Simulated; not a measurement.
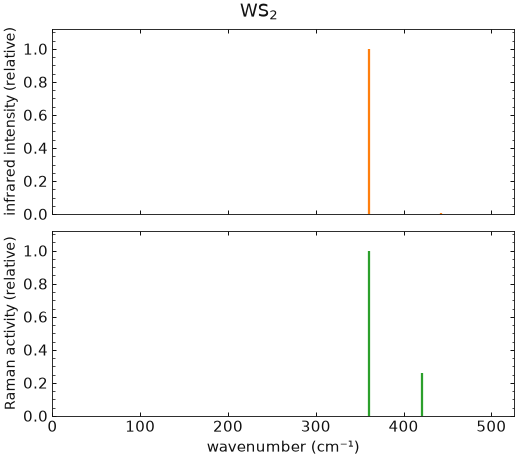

The plot gives the computed infrared and Raman spectrum of the zone-centre phonons for WS₂, space group P-6m2 (No. 187). Each panel is scaled to its strongest line. These are zero-field (TO) frequencies; inactive modes don't show.

The given structure:
```
W S
1.0
     3.12530    0.00000    0.00000
    -1.56265    2.70659    0.00000
     0.00000    0.00000   16.95283
W S
1 2
Direct
  0.33333 0.66667 0.00000
  0.66667 0.33333 0.90795
  0.66667 0.33333 0.09205
```

Calculation: static Raman activity and infrared intensity of zone-centre phonons of an insulator with atoms at rest in the given cell, summed over the level, zero field, imaginary frequencies are negative; plane waves with PAW datasets. Level: LDA, no spin polarisation.

```tsv
setting	value
wave cutoff	420 eV
k mesh	12×12×2
occupations	fixed
pressure	0 GPa
```

Which are the strongest infrared lines?

Answer. The strongest infrared line is at 360.8 cm⁻¹, and no other reaches 6 % of it.

Which are the strongest Raman lines?

Answer. The strongest Raman line is at 360.8 cm⁻¹, followed by 421.2 (26 % of it).

Do the two spectra share lines, and what does that say about the symmetry?

Answer. One level is active in both spectra, which rules out an inversion centre.

The LDA phonon run behind this took 18 min (wall time) on one thread of Arm Neoverse V2, with a peak memory of 1.7 GiB. Command: `dft run input.yaml --threads 1 --pin off --max-ram 3072MiB --backend cpu --events-out ev --progress --plain --runs-dir out`. The host was shared, so the time is rough. The program was a development build.
